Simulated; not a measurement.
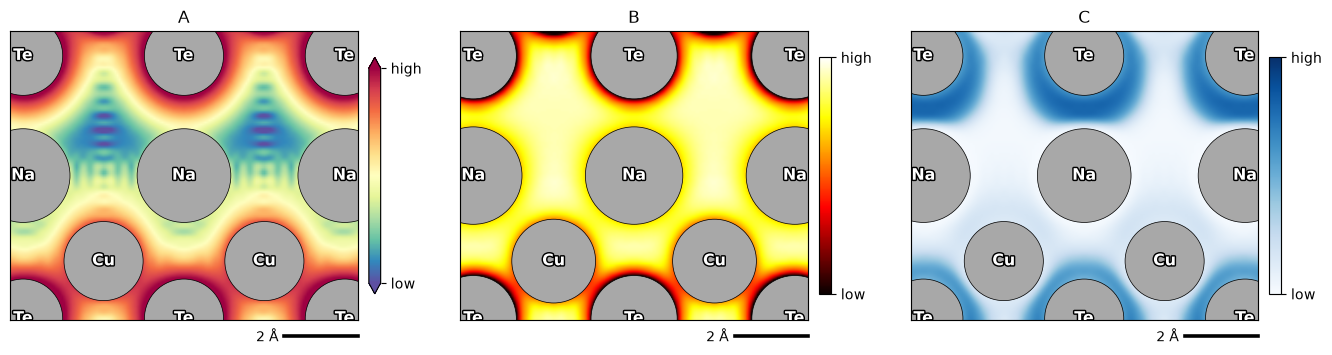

NaCuTe: 3 fields on the (100) plane of the conventional cell, with unlabelled colour scales. Grey discs cover the atomic cores.

Space group P4/nmm; changed on purpose from its base cell (volume × 1.03, shape and atoms relaxed); computed without spin polarisation.

Theory: DFT r2SCAN, scalar-relativistic, plane waves, PAW.

The panels show electron localisation function, electrostatic potential energy of an electron and valence pseudo-density in some order. Assign them.

Answer. Panel A: valence pseudo-density. Panel B: electrostatic potential energy of an electron (low next to the atoms, rising into the space between them). Panel C: electron localisation function. From the grid: Cu–Te (2.71 Å): the density is about 0.34 e/Å³ at the midpoint; the ELF is about 0.50 at the midpoint. Na–Te (3.28 Å): ρ at the midpoint is about 0.13 e/Å³; the ELF peaks at about 0.80 in the valence shell of Te, 1.4 Å from its nucleus, and is about 0.75 at the midpoint.

Time and hardware: the r2SCAN fixed-volume relaxation behind this (6 atoms in its input) took 1.7 min of wall time on one thread of Arm Neoverse V2. Command: `dft run input.yaml --threads 1 --pin off --max-ram 2560MiB --backend cpu --events-out ev --progress --plain --runs-dir out`. The host was shared, and the program was a development build.
